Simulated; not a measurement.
# MnPt: what the fields show

The calculation's input:

```
crystal:
  lattice:
    - [2.8760784365, 2.8760784365, 0.0]
    - [2.8760784365, -2.8760784365, 0.0]
    - [-2.8760784365, 0.0, -3.4879304827]
  atoms:
    - { symbol: Mn, position: [0.4739228252, 0.4739228252, 0.0], spin: 4.12 }
    - { symbol: Mn, position: [-0.0260771748, -0.0260771748, 0.0], spin: 4.12 }
    - { symbol: Pt, position: [0.2573436518, 0.7573436518, 0.5], spin: 0.48 }
    - { symbol: Pt, position: [0.7573436518, 0.2573436518, 0.5], spin: 0.48 }
basis:
  ecutwfc: 420
kpoints:
  mp_grid: { grid: [18, 18, 18] }
hamiltonian:
  xc: pbesol
scf:
  occupations: { method: gaussian, width: 0.15 }
output:
  forces: true
  stress: true
  eigenvalues: true
  populations: true
  write_density: true
  write_potential: true
  elf: true
  volumetric_format: npy
magnetization:
  spin_polarized: true
```

Run with:

```sh
dft run input.yaml --threads 2 --pin off --max-ram 5120MiB --backend cpu --events-out ev --progress --plain --runs-dir out
```

Space group Pmm2; not relaxed (largest force 1.0 eV/Å); the SCF solution may not be the lowest one; the program warned that another magnetic order may lie lower; spin-polarised.

The calculation used DFT PBEsol, scalar-relativistic, plane waves, PAW.

In a PAW calculation such maps are meaningful between the atoms, not at the nuclei.

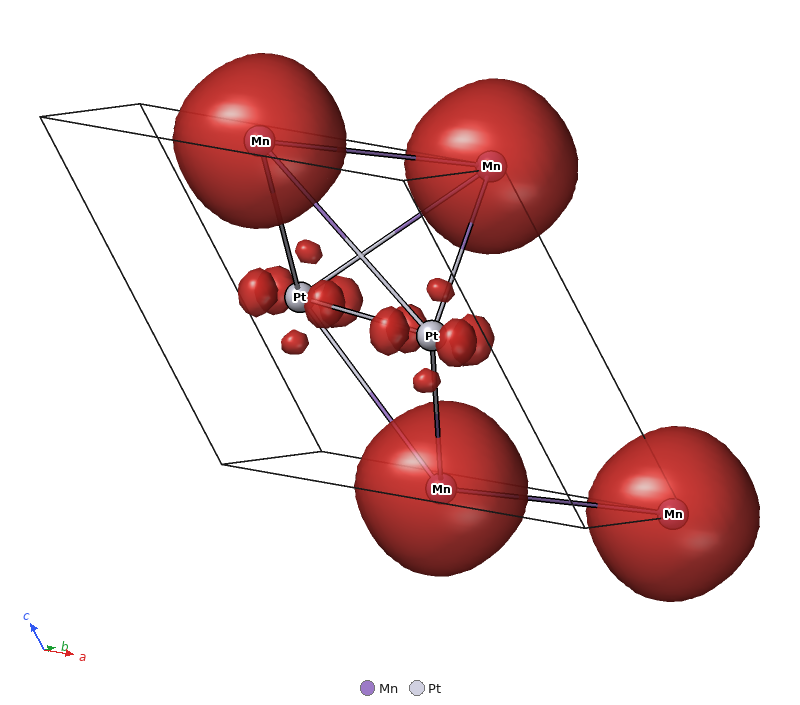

Figure 1. Isosurface of the magnetisation density (up minus down) at +0.2 e/Å³ (red), seen at an oblique angle. Sticks mark near contacts.

> Describe the spin distribution.

The spin density sits on Mn: +3.7 μB (×2) in one cell of 4 atoms, with smaller moments on other sites: Pt (up to +0.43 μB): parallel moments (a ferromagnetic arrangement) in this solution. The cell of the calculation (4 atoms) carries 8.5 μB of net spin moment.

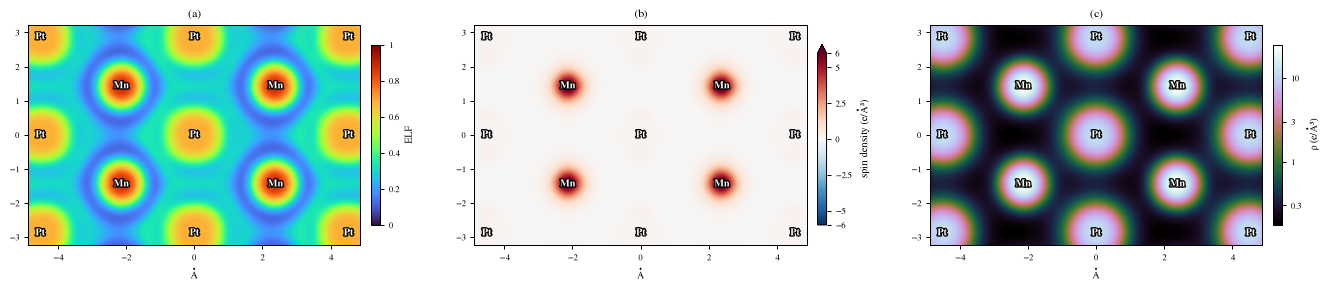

Figure 2. (a) ELF; (b) spin density; (c) valence charge density (pseudo) on the (110) plane of the calculation cell.

> Describe what can be read from this map.

The plane passes through Mn and Pt nuclei. Mn–Pt (2.58 Å): ρ is about 0.42 e/Å³ halfway; the ELF is about 0.30 at the midpoint. Mn–Mn (2.88 Å): ρ is about 0.19 e/Å³ halfway; the ELF is about 0.20 at the midpoint; no localised pair shows between them. Pt–Pt (2.88 Å): ρ at the midpoint is about 0.34 e/Å³; the ELF is about 0.30 at the midpoint: no localised pair shows between them. Mn–Pt (2.79 Å): ρ is about 0.29 e/Å³ halfway; the ELF is about 0.30 at the midpoint (no localised pair shows between them). Between the atoms the lowest density in this plane is 0.18 e/Å³. The features right at Mn and Pt lie inside the PAW spheres, where the map follows smoothed inner orbitals and isn't to be read closely.

Timing: the PBEsol single point behind this (4 atoms in its input) took 96 s on 2 threads of AMD EPYC 9R45 (Zen 5), with a peak memory of 3 GiB. The host was shared, so the time is rough. The program was a development build.
